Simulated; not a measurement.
Single-point calculation of Zr16SO31 (charge −1) (part 1 of 3)

Zr16SO31 (defect cell, 48 atoms in the cell, total charge −1), computed with DFT PBE, scalar-relativistic, plane waves, PAW, spin-polarised.

The structure derives from an entry of the Crystallography Open Database.

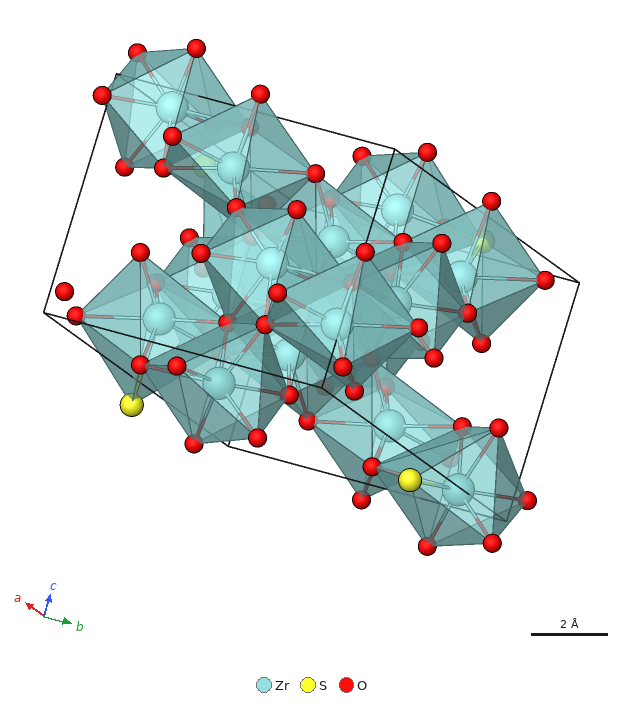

*The input geometry (polyhedral view of the cell of the calculation, seen at an oblique angle; polyhedra are completed across the faces of the cell).*

## Summary

| quantity | value |
| --- | --- |
| outcome | converged |
| electrons treated | 385 |
| free energy | −85501.5349 eV |
| Fermi energy | 14.537 eV |
| gap on the k-point mesh | none (metallic) |
| net moment of the cell | 0.00 μB |
| integrated absolute moment | 0.00 μB |
| largest force (length of the vector) | 0.316 eV/Å |
| hardware | 4 threads of AMD EPYC (Zen 5), 64 GiB of memory available, shared host |
| wall time | 99 s (CPU time 6.5 min) |
| peak memory | 3.8 GiB |

Warnings of the run: starting moments were lost or changed.

## The input
```yaml
crystal:
  lattice:
    - [4.300938, -5.2023, 5.255159]
    - [-4.300938, -5.2023, -5.255159]
    - [5.996462, 5.2023, -5.255159]
  atoms:
    - { symbol: Zr, position: [0.0879453575, 0.8735560053, 0.0444274561], spin: 0.2 }
    - { symbol: Zr, position: [0.120800277, 0.3760425094, 0.5365006169] }
    - { symbol: Zr, position: [0.6197025511, 0.3692673254, 0.0334570486] }
    - { symbol: Zr, position: [0.6217975272, 0.8754272754, 0.5295194379] }
    - { symbol: Zr, position: [0.5882333428, 0.5819955122, 0.7116784527] }
    - { symbol: Zr, position: [0.5989830499, 0.0901307113, 0.2266099359], spin: 0.2 }
    - { symbol: Zr, position: [0.0963034154, 0.083640677, 0.7203062865] }
    - { symbol: Zr, position: [0.0918256931, 0.5835168344, 0.2183948121] }
    - { symbol: Zr, position: [0.3823147463, 0.1316292954, 0.4658984362] }
    - { symbol: Zr, position: [0.3865928437, 0.6120771381, 0.9657841326], spin: 0.2 }
    - { symbol: Zr, position: [0.8854130518, 0.6234531285, 0.4668337005] }
    - { symbol: Zr, position: [0.8826541444, 0.131548883, 0.9651859075] }
    - { symbol: Zr, position: [0.9127252975, 0.4181329568, 0.7858330558] }
    - { symbol: Zr, position: [0.9064699511, 0.9163693318, 0.2924539906] }
    - { symbol: Zr, position: [0.4178926215, 0.9145430865, 0.7633410915], spin: 0.2 }
    - { symbol: Zr, position: [0.409213841, 0.4146332779, 0.2855533015] }
    - { symbol: S, position: [0.3136600607, 0.8725228823, 0.9578147822], spin: 0.2 }
    - { symbol: O, position: [0.3444611765, 0.381436797, 0.4828771064] }
    - { symbol: O, position: [0.8440655444, 0.3799908778, 0.9831727796] }
    - { symbol: O, position: [0.8488324173, 0.881879161, 0.4877660115] }
    - { symbol: O, position: [0.142690823, 0.863902369, 0.2744605881] }
    - { symbol: O, position: [0.149897446, 0.3613530256, 0.7683175471] }
    - { symbol: O, position: [0.6496366139, 0.359397812, 0.2666877463] }
    - { symbol: O, position: [0.6522044562, 0.8615819714, 0.7603082857] }
    - { symbol: O, position: [0.1575281972, 0.1243863579, 0.5188832605] }
    - { symbol: O, position: [0.1502198302, 0.6108701901, 0.0228799752] }
    - { symbol: O, position: [0.6562647937, 0.6175617326, 0.5134685982] }
    - { symbol: O, position: [0.6545778875, 0.1160450346, 0.0112850207] }
    - { symbol: O, position: [0.3526023928, 0.1436401059, 0.2398380304] }
    - { symbol: O, position: [0.3597434479, 0.6355262219, 0.7275054004] }
    - { symbol: O, position: [0.850788897, 0.6362023031, 0.2334568435] }
    - { symbol: O, position: [0.8541908244, 0.1425732224, 0.7319834881] }
    - { symbol: O, position: [0.8604358526, 0.6576599745, 0.8670123554] }
    - { symbol: O, position: [0.8683136632, 0.1618288755, 0.3763605148] }
    - { symbol: O, position: [0.371039807, 0.1616244281, 0.8536141923] }
    - { symbol: O, position: [0.3675924155, 0.663117946, 0.3717925258] }
    - { symbol: O, position: [0.5495209586, 0.4999981236, 0.8849977756] }
    - { symbol: O, position: [0.5416840236, -0.0008993586, 0.3810180215] }
    - { symbol: O, position: [0.0421200221, 0.0061342007, 0.8878803215] }
    - { symbol: O, position: [0.0402357678, 0.492681189, 0.3809317905] }
    - { symbol: O, position: [0.6354047309, 0.3419515354, 0.6309056017] }
    - { symbol: O, position: [0.6324451615, 0.8365760003, 0.1407083025] }
    - { symbol: O, position: [0.1371358787, 0.8395210109, 0.6187499507] }
    - { symbol: O, position: [0.1333587453, 0.3393686315, 0.1385960832] }
    - { symbol: O, position: [0.9605799537, 0.5038852487, 0.6203762206] }
    - { symbol: O, position: [0.9426367975, 1.0054630996, 0.1217060718] }
    - { symbol: O, position: [0.4692267043, 1.0110532133, 0.6134916044] }
    - { symbol: O, position: [0.4533901589, 0.489844501, 0.115179859] }
magnetization:
  spin_polarized: true
total_charge: -1
basis:
  ecutwfc: 420
  fft_grid_basis: typed
kpoints:
  mp_grid: { grid: [2, 2, 2] }
hamiltonian:
  xc: pbe
  pseudopotentials: { kind: paw }
scf:
  occupations: { method: gaussian, width: 0.05 }
output:
  forces: true
  stress: false
  eigenvalues: true
  bader: true
  write_density: true
  volumetric_format: npy
  populations: true
```

Launch command:
```bash
dft run input.yaml --threads 4 --pin off --max-ram 10240MiB --backend cpu --events-out ev --progress --plain --runs-dir out
```

## What the program printed
```
Engine: dft, x86_64-unknown-linux-gnu
Pseudopotentials: kind: paw
Pseudopotential: Zr, paw, valence charge 12, recommended cutoff 420 eV (normal), Zr.paw
Pseudopotential: S, paw, valence charge 6, recommended cutoff 420 eV (normal), S.paw
Pseudopotential: O, paw, valence charge 6, recommended cutoff 420 eV (normal), O.paw
Functional definition: PBE
  parameter kappa = 0.804
  parameter beta = 0.06672455060314922
  exchange = pbe_x(kappa = kappa, mu = beta*pi^2/3)
  correlation = pbe_c(beta = beta)
Crystal: 48 atoms, lattice volume = 563.039 Å³
Basis set: ecut = 420 eV, 11017 PW (Γ), exchange–correlation on 120×120×128 points (8 copies of the dense FFT grid, shifted against one another)
Bands: 241, of which v1, the nominal top of the filled ones, is band 193 counted from 1 (192 counted from 0)
Symmetry: 1 space group operations
Space group: P1 (ITA 1), of the structure as read, at distance tolerance 8.3e-5 Å
Magnetic group: BNS 1.1 (UNI 1), of the structure as read, at distance tolerance 8.3e-5 Å
k-points: 8
Non-local potential: Zr, projectors of the file, l = 0: 3, l = 1: 2, l = 2: 2, l = 3: 2
Non-local potential: S, projectors of the file, l = 0: 2, l = 1: 2, l = 2: 2
Non-local potential: O, projectors of the file, l = 0: 2, l = 1: 2, l = 2: 1
PAW form: soft (Blöchl's): semilocal exchange-correlation on the pseudo side does not see the compensation charge
PAW one-centre angular grid: Zr, 590 points (default); XC on 64 Gauss nodes
PAW one-centre angular grid: S, 110 points (default); XC on 64 Gauss nodes
PAW one-centre angular grid: O, 110 points (default); XC on 64 Gauss nodes
Initial density: superposition of atomic densities (chi_scale 0.1, normalization cell, long waves kept (reshape's long-wave potential 0.15 eV rms))
Starting moments: Σ|m| = 1 μB on 5 of 48 sites
Initial wavefunctions: pseudopotential atomic-orbital guess
Functional: x = pbe(κ = 0.804, μ = 0.2195149727645171), c = pbe(β = 0.06672455060314922)
SCF iter   1: F=—  HF=-85501.328768 eV  |F-HF|=—  |Δ(HF+E_count)|=         —  Δρ=2.72e-2 (↑2.65e-2 ↓2.72e-2)  dr2=1.80e1  dr2_m=1.77e-2  M=0.520 μB ∫|m|=0.567 μB  β_m=0.30  ethr=3.10e-3  ⟨swp⟩=5.2  Hψ=14340  notcnv=0  defer=221
Mixer restart at iter 1: flushing history
preconditioner: auto → Kerker (q_TF=auto, 2.561 Å⁻¹)  [metal: Δε(μ)=0.045 eV  Ē_g=11.346 eV  σ=0.050 eV  W_gap=0.47  n_scr=160 (ndim 8)  ℏωp=25.1 eV  f_vac=0.000  D(μ)=9.52/eV (n_scr^D=52)]
spin=Collinear: Kerker preconditioning applied to the charge; magnetization (m = ρ↑ − ρ↓) channel mixes plain (no charge-response kernel on spin).
SCF iter   2: F=—  HF=-85501.523712 eV  |F-HF|=—  |Δ(HF+E_count)|=   1.95e-1  Δρ=2.07e-2 (↑2.01e-2 ↓2.07e-2)  dr2=1.12e1  dr2_m=9.22e-3  M=0.537 μB ∫|m|=0.579 μB  β_m=0.65  ethr=3.10e-3  ⟨swp⟩=1.4  Hψ=4465  notcnv=0  defer=223
SCF iter   3: F=—  HF=-85501.740776 eV  |F-HF|=—  |Δ(HF+E_count)|=   2.17e-1  Δρ=6.43e-3 (↑6.34e-3 ↓6.43e-3)  dr2=2.17e0  dr2_m=2.73e-4  M=0.529 μB ∫|m|=0.568 μB  β_m=0.69  ethr=2.91e-3  ⟨swp⟩=2.0  Hψ=5533  notcnv=0  defer=659
SCF iter   4: F=—  HF=-85501.372458 eV  |F-HF|=—  |Δ(HF+E_count)|=   3.68e-1  Δρ=3.08e-3 (↑3.08e-3 ↓2.89e-3)  dr2=3.61e-1  dr2_m=1.98e-3  M=0.390 μB ∫|m|=0.433 μB  β_m=0.84  ethr=5.64e-4  ⟨swp⟩=2.4  Hψ=6170  notcnv=0  defer=641
SCF iter   5: F=—  HF=-85501.525976 eV  |F-HF|=—  |Δ(HF+E_count)|=   1.54e-1  Δρ=1.17e-3 (↑1.17e-3 ↓1.17e-3)  dr2=4.71e-2  dr2_m=2.70e-4  M=0.228 μB ∫|m|=0.260 μB  β_m=0.92  ethr=9.38e-5  ⟨swp⟩=2.0  Hψ=6287  notcnv=0  defer=641
SCF iter   6: F=—  HF=-85501.536574 eV  |F-HF|=—  |Δ(HF+E_count)|=   1.06e-2  Δρ=1.02e-3 (↑9.97e-4 ↓1.02e-3)  dr2=2.54e-2  dr2_m=6.75e-5  M=0.140 μB ∫|m|=0.161 μB  β_m=0.80  ethr=1.22e-5  ⟨swp⟩=2.0  Hψ=5920  notcnv=0  defer=641
SCF iter   7: F=—  HF=-85501.533917 eV  |F-HF|=—  |Δ(HF+E_count)|=   2.66e-3  Δρ=2.73e-4 (↑2.73e-4 ↓2.69e-4)  dr2=3.14e-3  dr2_m=3.72e-5  M=0.098 μB ∫|m|=0.114 μB  β_m=0.90  ethr=6.59e-6  ⟨swp⟩=2.0  Hψ=5483  notcnv=0  defer=641
SCF iter   8: F=—  HF=-85501.534695 eV  |F-HF|=—  |Δ(HF+E_count)|=   7.78e-4  Δρ=1.03e-4 (↑1.03e-4 ↓1.01e-4)  dr2=5.20e-4  dr2_m=8.39e-6  M=0.048 μB ∫|m|=0.056 μB  β_m=0.95  ethr=8.15e-7  ⟨swp⟩=2.0  Hψ=6776  notcnv=0  defer=641
SCF iter   9: F=—  HF=-85501.534838 eV  |F-HF|=—  |Δ(HF+E_count)|=   1.43e-4  Δρ=6.38e-5 (↑6.38e-5 ↓5.83e-5)  dr2=1.43e-4  dr2_m=2.29e-6  M=0.026 μB ∫|m|=0.030 μB  β_m=0.98  ethr=1.35e-7  ⟨swp⟩=2.0  Hψ=5420  notcnv=0  defer=641
SCF iter  10: F=—  HF=-85501.534851 eV  |F-HF|=—  |Δ(HF+E_count)|=   1.28e-5  Δρ=6.13e-5 (↑6.13e-5 ↓6.06e-5)  dr2=7.91e-5  dr2_m=7.00e-7  M=0.014 μB ∫|m|=0.016 μB  β_m=0.83  ethr=3.72e-8  ⟨swp⟩=2.0  Hψ=5915  notcnv=0  defer=641
SCF iter  11: F=—  HF=-85501.534869 eV  |F-HF|=—  |Δ(HF+E_count)|=   1.75e-5  Δρ=1.53e-5 (↑1.46e-5 ↓1.53e-5)  dr2=9.89e-6  dr2_m=2.24e-7  M=0.008 μB ∫|m|=0.009 μB  β_m=0.92  ethr=2.05e-8  ⟨swp⟩=2.0  Hψ=5872  notcnv=0  defer=641
SCF iter  12: F=—  HF=-85501.534873 eV  |F-HF|=—  |Δ(HF+E_count)|=   4.23e-6  Δρ=6.37e-6 (↑5.88e-6 ↓6.37e-6)  dr2=1.99e-6  dr2_m=4.12e-8  M=0.003 μB ∫|m|=0.004 μB  β_m=0.96  ethr=2.57e-9  ⟨swp⟩=2.0  Hψ=6355  notcnv=0  defer=641
SCF iter  13: F=—  HF=-85501.534873 eV  |F-HF|=—  |Δ(HF+E_count)|=   4.09e-7  Δρ=6.37e-6 (↑6.37e-6 ↓6.15e-6)  dr2=9.24e-7  dr2_m=5.74e-9  M=0.001 μB ∫|m|=0.002 μB  β_m=0.81  ethr=5.18e-10  ⟨swp⟩=2.0  Hψ=5947  notcnv=0  defer=641
SCF iter  14: F=—  HF=-85501.534873 eV  |F-HF|=—  |Δ(HF+E_count)|=   1.15e-7  Δρ=2.25e-6 (↑2.18e-6 ↓2.25e-6)  dr2=2.03e-7  dr2_m=2.43e-9  M=0.001 μB ∫|m|=0.001 μB  β_m=0.90  ethr=2.40e-10  ⟨swp⟩=2.0  Hψ=5906  notcnv=0  defer=641
SCF iter  15: F=-85501.534873 eV  HF=-85501.534873 eV  |F-HF|=3.77e-8  |Δ(HF+E_count)|=   2.87e-8  Δρ=1.39e-6 (↑1.36e-6 ↓1.39e-6)  dr2=6.52e-8  dr2_m=2.66e-10  M=0.000 μB ∫|m|=0.000 μB  ethr=2.60e-11  ⟨swp⟩=10.9  Hψ=17279  notcnv=0
SCF 1 converged in 15 iterations: F = -85501.534873 eV  dr2 = 6.52e-8
  greatest PAW one-centre occupation: 0.995 electrons in one spin orbital (limit 2), on the Zr atom at site 0 (counted from 0), in its partial waves of l = 0
```

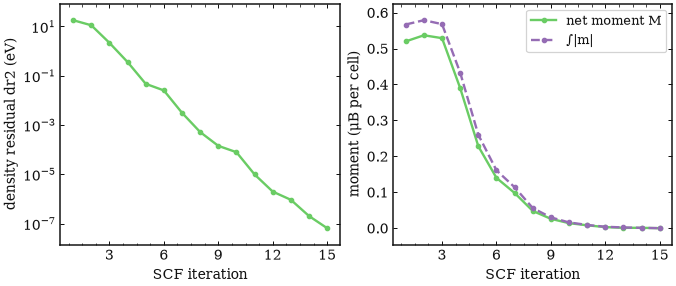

*Convergence of the self-consistent field: density residual dr2 and magnetic moment against the SCF iteration.*

The residual falls at every step. The net moment goes from 0.5 to 0.0 μB per cell, and ∫|m| falls to zero.

```
WARN: the starting moments were not kept: the SCF closed with an absolute magnetisation of 3.6e-4 μB, where they sum to 1 μB in size (5 sites). That is at most 0.1 of that sum. Measured as dr2_m measures the in/out step, that magnetisation stands 2.0e-9 eV from none, at or under the dr2_threshold of 1.0e-7 eV: it is no larger than a step whose dr2_m would equal this threshold. The system may hold no moment; this SCF shows only that its start led to no more than that. To try another start: raise the starting moments (crystal.atoms[].spin, magnetization.per_species, magnetization.initial_magnetization, or on a non-collinear deck that types none of these the spinor_matrix: blocks that start its atoms; where the total moment is fixed, keep their sum and leave initial_magnetization as it is; typed ones take the place of any that the run laid by itself, positive ones on a crystal's lanthanoids without a Hubbard term where scf.initial_density.shell_occupations: [] is typed) or, if the notice of its spin-set hold's release reads "site moments contracting" or "site moments show no strong build", lengthen the hold (scf.mixing.spin_hold: { on: { confirm: 4 } }). Each may lead to a state that holds a moment. A second SCF, from the converged charge density, with the starting moments and any scf.initial_density.shell_occupations laid on it anew, would have followed, and was not run: the deck does not ask for one (magnetization.retry_lost_moments is false, the default). To let it run, set magnetization.retry_lost_moments: true and run the deck again, where that key's refused combinations let it; where memory then withholds it, that run's warning says so.
SCF converged after 15 iterations
Magnetization: 0.0003 μB (192.5002 up, 192.4998 down)
Absolute magnetization: 0.0004 μB (∫|ρ↑−ρ↓|, with the PAW one-centre terms)
Spin contamination: 0.0000 ħ² per cell (⟨S²⟩ above its minimum at these occupations)
Per-site moments (μB) at R_I (Å): [(1.4366959627705312e-5, 0.8161416389863961), (4.701224098780186e-6, 0.8467697505694088), (6.634505974998076e-6, 0.8428941077362608), (7.589081622277499e-6, 0.8458635362754388), (5.560675602619428e-6, 0.846074230375149), (9.882120359333588e-6, 0.8280444457439222), (7.559064682579618e-6, 0.8374924778255644), (5.67942856860467e-6, 0.8498153785307916), (6.088521838938961e-6, 0.8400725576272041), (7.180461203489321e-6, 0.8351515199470165), (6.03644397341503e-6, 0.8452452391353575), (7.569135510006047e-6, 0.8422905755514425), (4.905008092672585e-6, 0.845806997259797), (1.1377119315417145e-5, 0.8454822448367942), (7.844994143888442e-6, 0.8141402225366691), (6.072169504633085e-6, 0.8395976923163272), (-1.996258900986602e-8, 0.9711049808366128), (5.44106759653417e-7, 0.8832782460716088), (9.157592171790486e-8, 0.8758939156519563), (3.3219264988419206e-7, 0.8690503414339006), (1.5290592731465997e-6, 0.8679045490090609), (4.379091844162588e-7, 0.8918199788522813), (3.496927351565981e-7, 0.8708986817202898), (8.149527798112609e-7, 0.8924922421236396), (1.56495444478204e-7, 0.8848542091487254), (1.003187924634284e-6, 0.8881669989610574), (5.388558590523717e-7, 0.8868351852512589), (1.488051227818267e-6, 0.877542650008484), (3.1462063043702543e-7, 0.8690559098052588), (1.038017033572191e-6, 0.8928604035810808), (1.090409606814779e-6, 0.8912209364213383), (9.237665161522976e-7, 0.877429527154938), (-7.822746453519379e-7, 0.8161416389863961), (-1.3448400736870632e-6, 0.8361592157016706), (-1.1959081021872354e-6, 0.8374924778255644), (-3.11146307257215e-7, 0.8472765168921794), (-7.050725667992202e-7, 0.8562235198209838), (-8.293933143518208e-7, 0.8280444457439222), (-1.5601678118791208e-6, 0.8473694403762588), (-6.444692983363532e-7, 0.8467697505694088), (-4.142646014116555e-7, 0.8453184599194824), (-9.929561937457639e-7, 0.8454822448367942), (-4.871534561269082e-7, 0.8460162811514398), (-6.478072975600296e-7, 0.8422905755514425), (4.655834426183994e-7, 0.8452452391353575), (-1.8954711359842274e-6, 0.8478162088081087), (-5.567945355417406e-7, 0.8141402225366691), (-6.053625069167714e-7, 0.8351515199470165)]
Free energy (F): -85501.534873 eV
Harris-Foulkes:  -85501.534873 eV  (|F-HF|=3.77e-8)
Internal energy: -85501.515424 eV  (E = F + TS)
E sigma→0 (E₀):  -85501.525149 eV
Entropy (-TS):   -0.019449 eV (-0.405 meV/atom)
Fermi energy:    14.536697 eV
--- Per-component energies (eV) ---
  E_band       = -1338.599674
  E_kinetic    = 10987.525851
  E_local      = -20106.500045  (includes V_loc(G=0)·N_el)
  E_nonlocal   = 2733.496334
  E_hartree    = 6781.991304
  E_xc         = -5030.649353
  E_vxc        = -6139.327139  (∫ρ·V_xc dr)
  E_paw        = -52751.903473  (= ΣΔE_a)
  E_vpaw       = -2377.854962  (= ΣTr[D̂ρ^β])
  E_aug_tail   = 0.077348  (compensation charges beyond the density's cutoff)
  E_ewald      = -28115.553392
  E_smearing   = -0.019449  (= −TS)
  E_closure    = -0.000000  (closes the sum)
  E_deformation_potential = -20.521579  (in the stress; not in F)
  Σ components = -85501.534873   (vs F -85501.534873, Δ=0.00e0)
--- Forces (eV/Å), atoms counted from 1 ---
  atom   1  Zr     0.13936814    -0.00522600    -0.05989830
  atom   2  Zr     0.12340391     0.03530824     0.00395110
  atom   3  Zr     0.08339429     0.00724512     0.00294419
  atom   4  Zr     0.08390221     0.03279649    -0.03646147
  atom   5  Zr    -0.03278427    -0.01248833    -0.06104576
  atom   6  Zr    -0.27229836     0.11402701     0.07164067
  atom   7  Zr    -0.09334327     0.09891543    -0.00188757
  atom   8  Zr    -0.13992275    -0.02785385    -0.05283912
  atom   9  Zr    -0.13181020     0.04735721     0.07307589
  atom  10  Zr    -0.14603068    -0.08733413    -0.06538395
  atom  11  Zr    -0.16788363    -0.04023070    -0.07604568
  atom  12  Zr    -0.05287085     0.08564797     0.01642502
  atom  13  Zr     0.10187528     0.01627548     0.00833278
  atom  14  Zr     0.02194579    -0.04167943     0.16666399
  atom  15  Zr     0.19030323     0.09136633     0.01610512
  atom  16  Zr     0.06376484    -0.01154408     0.06621382
  atom  17  S     -0.01747878    -0.06735104     0.00024506
  atom  18  O     -0.06353354     0.00158507    -0.01669538
  atom  19  O     -0.08176026    -0.04930066     0.01235857
  atom  20  O     -0.06487557    -0.01541319     0.02062586
  atom  21  O      0.30013426    -0.01861831    -0.09820567
  atom  22  O      0.07633738     0.02008698    -0.00995322
  atom  23  O      0.10922972    -0.01333867    -0.05651399
  atom  24  O      0.11231508    -0.02459562    -0.00624984
  atom  25  O      0.03619050    -0.03309200     0.01466005
  atom  26  O     -0.04105781     0.08616604     0.10326779
  atom  27  O      0.03896602     0.03536694     0.01799835
  atom  28  O     -0.00856369    -0.04018793     0.04960363
  atom  29  O     -0.03478556    -0.03590294    -0.04909427
  atom  30  O     -0.08383613     0.00921548     0.01885123
  atom  31  O      0.05846088     0.08432434    -0.01856790
  atom  32  O     -0.05717324    -0.03868465    -0.03822923
  atom  33  O     -0.10634621     0.07354068     0.10270073
  atom  34  O      0.02473130    -0.03453563    -0.04400155
  atom  35  O      0.01158034    -0.02667370    -0.03683977
  atom  36  O     -0.07115879     0.04215485     0.03005516
  atom  37  O     -0.01781558     0.02247664     0.03003603
  atom  38  O      0.10282567     0.04630898    -0.05805143
  atom  39  O     -0.07180737    -0.03138018     0.03340885
  atom  40  O      0.01591779     0.03268650     0.00158196
  atom  41  O      0.06055014    -0.04545595    -0.00585917
  atom  42  O      0.05515049    -0.00824591    -0.00595871
  atom  43  O     -0.01090722    -0.01665352    -0.01507957
  atom  44  O      0.04675418    -0.04554409    -0.02200456
  atom  45  O     -0.00340157    -0.02293039     0.03786852
  atom  46  O     -0.03350705    -0.07917864    -0.08423257
  atom  47  O     -0.05085996    -0.06810801     0.02011085
  atom  48  O     -0.00130111    -0.04130310     0.00039333
  max |Σ_I F_I| component: 1.99e-5 eV/Å
--- Band table (eV; the first three rows and the last of 16) ---
```
